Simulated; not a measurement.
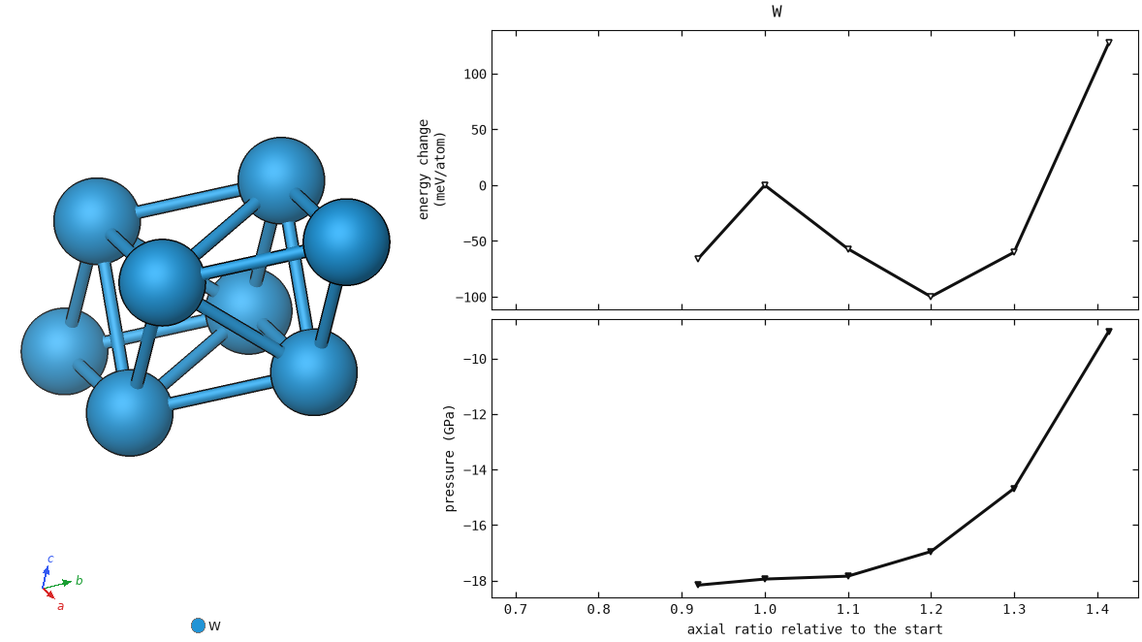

The figure shows the energy change and pressure against relative axial ratio for W, space group Fm-3m (No. 225). The cell is drawn beside the plot.

Structure:
```yaml
crystal:
  lattice:
    - [0.00000, 2.03000, 2.03000]
    - [2.03000, 0.00000, 2.03000]
    - [2.03000, 2.03000, 0.00000]
  atoms:
    - { symbol: W, position: [0.00000, 0.00000, 0.00000] }
```

Method: deformation of a crystal at fixed volume, lengths along the axis scaled against those across it, fractional coordinates fixed, by plane-wave density functional theory with PAW datasets, free energies less that of the undisturbed cell, pressure positive in compression; scalar-relativistic. Level: LDA, no spin polarisation.

- wave cutoff: 420 eV
- k mesh: 22×22×22
- occupations: Gaussian
- smearing width: 0.15 eV
- k shift: (0, 0, 0) (mesh steps)
- start: as given
- path: tetragonal
- axis direction: (0, 0, 1) (Cartesian unit vector)

The points at relative axial ratio 0.707, 0.780 and 0.850 are left out of the plot. What values does the calculation give there?

```
axial ratio relative to the start  energy change (meV/atom)  pressure (GPa)
                            0.707                      -448           -23.1
                            0.780                      -364           -22.0
                            0.850                      -205           -19.7
```

Keep in mind: reference crystal is not relaxed.

Timing: 9 of the runs behind this (LDA single point) needed 2.6 to 7.7 s of wall time each (median 6.8 s), on one thread (processor not recorded). Launch command: `dft run input.yaml --threads 1 --pin off --max-ram 1228MiB --backend cpu --events-out ev --progress --plain --runs-dir out`. The program was a development build.
